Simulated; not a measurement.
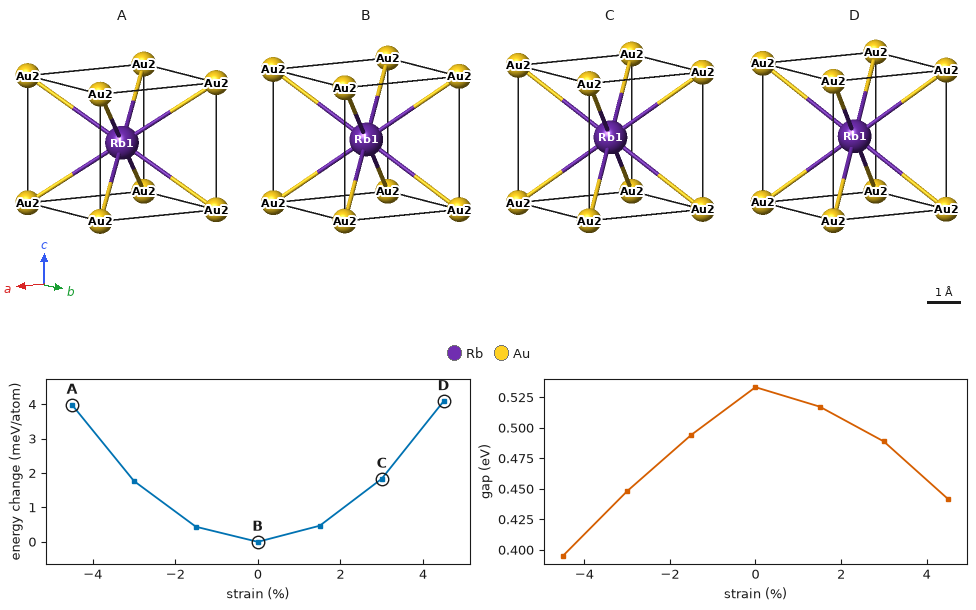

Members of a series of calculations on a crystal of RbAu (set up in Pm-3m), marked on the first curve. A ball-and-stick model of the cell of the calculation, seen from a free direction.

Computed with DFT r2SCAN, scalar-relativistic, plane waves, PAW. Settings: plane-wave cutoff 500 eV; k-point mesh 10 × 10 × 10; occupations gaussian; smearing width 0.02 eV; no spin polarisation.

Q: Describe the series.

A: Uniaxial strain along c; a, b and atoms relaxed. A (strain −4.5 %): energy change 4.0 meV/atom, volume 33.76 Å³ per atom, gap 0.40 eV. B (strain 0.0 %): energy change 0.0 meV/atom, volume 34.41 Å³ per atom, gap 0.53 eV. C (strain 3.0 %): energy change 1.8 meV/atom, volume 34.87 Å³ per atom, gap 0.49 eV. D (strain 4.5 %): energy change 4.1 meV/atom, volume 34.97 Å³ per atom, gap 0.44 eV. The rest compares A with D. The drawn cell changes as follows: a = b 4.154 → 4.041 Å (−2.7 %), c 3.914 → 4.282 Å (+9.4 %); the volume changes by +3.6 %. Some distances before and after: Rb–Rb 3.914 → 4.282 Å, Rb–Rb 4.154 → 4.041 Å, Au–Rb 3.529 → 3.571 Å.

Wall times with 2 atoms in the input, where recorded: r2SCAN single point, 9.4 s; r2SCAN cell relaxation (6 runs), 43 to 79 s each. They ran on one thread (processor not recorded). This isn't a like-for-like benchmark. The program was a development build.
